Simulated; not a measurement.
Cell and atoms:

```
CELL_PARAMETERS angstrom
4.25629 0.00000 0.00000
0.00000 4.25629 0.00000
0.00000 0.00000 6.32027
ATOMIC_POSITIONS crystal
Ga 0.00000 0.00000 0.00000
Sb 0.00000 0.50000 0.25000
Ga 0.50000 0.50000 0.50000
Sb 0.50000 0.00000 0.75000
```

Q: Describe what this structure looks like.

A: The compound is GaSb. Its lattice is body-centred tetragonal, its space group I-4m2 (No. 119). Atoms per cell: 4 (2 Ga, 2 Sb). Around each Ga lie four Sb in a tetrahedral arrangement at 2.65 Å. Sb is linked to four Ga in a tetrahedral arrangement at 2.65 Å. The bonds build a three-dimensional framework.

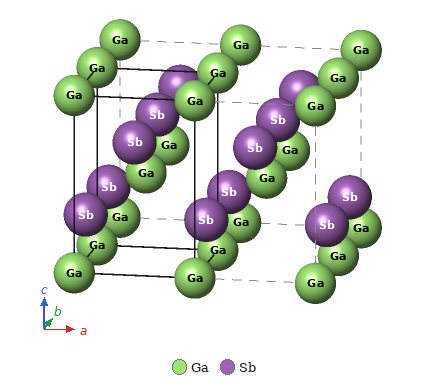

Drawn in the spheres-only manner and seen slightly off an axis. Solid lines give the conventional unit cell, repeated here 2×2×1 times. Colours: gallium green, antimony purple.

The cell started as a structure as deposited in the Crystallography Open Database. The cell was then strained or its atoms displaced on purpose. It was run through an electronic-structure code as a DFT input.

Timing: the r2SCAN single point behind this (2 atoms in its input) needed 41 s (wall time) on one thread of Intel Xeon at 2.5 GHz (Skylake/Cascade Lake), with a peak memory of 0.58 GiB. The host was shared, and the program was a development build.
